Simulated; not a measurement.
System: Ni7Ge4.

```
Ni Ge
1.0
     3.92995    0.00000    0.00000
    -1.96497    3.40343    0.00000
     0.00000    0.00000    9.87735
Ni Ge
7 4
Direct
  0.00000 0.00000 0.37346
  0.00000 0.00000 0.87852
  0.00000 0.00000 0.12148
  0.00000 0.00000 0.62654
  0.66667 0.33333 0.50000
  0.33333 0.66667 0.24546
  0.33333 0.66667 0.75454
  0.66667 0.33333 0.24164
  0.66667 0.33333 0.75836
  0.33333 0.66667 0.00000
  0.33333 0.66667 0.50000
```

Space group P-6m2; a cell that goes back to a database of computed crystals (as listed there, or changed since), not necessarily the ambient phase; computed without spin polarisation.

Method: DFT PBEsol, scalar-relativistic, plane waves, PAW.

**What will maps of the valence pseudo-density and electron localisation function show?**

Ni–Ge (2.27 Å): ρ is about 0.53 e/Å³ halfway; the ELF is about 0.40 at the midpoint.

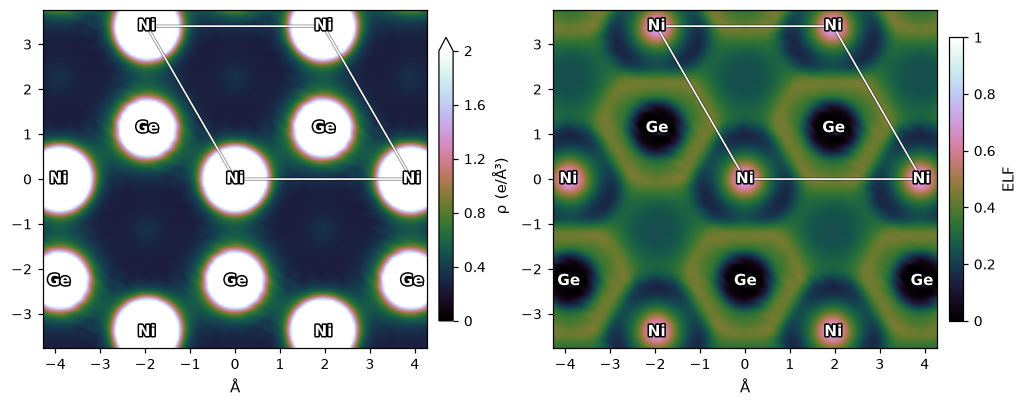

Computed valence pseudo-density and electron localisation function on the (001) plane of the conventional cell, in this order. 

Core electrons are frozen (PAW), and the valence fields are smoothed inside the atomic spheres.

Run time: a run of the PBEsol cell relaxation behind this (11 atoms in its input) needed 3.5 min of wall time on 2 threads of Intel Xeon Platinum 8488C (Sapphire Rapids), with a peak memory of 0.97 GiB. The host was shared, and the program was a development build.
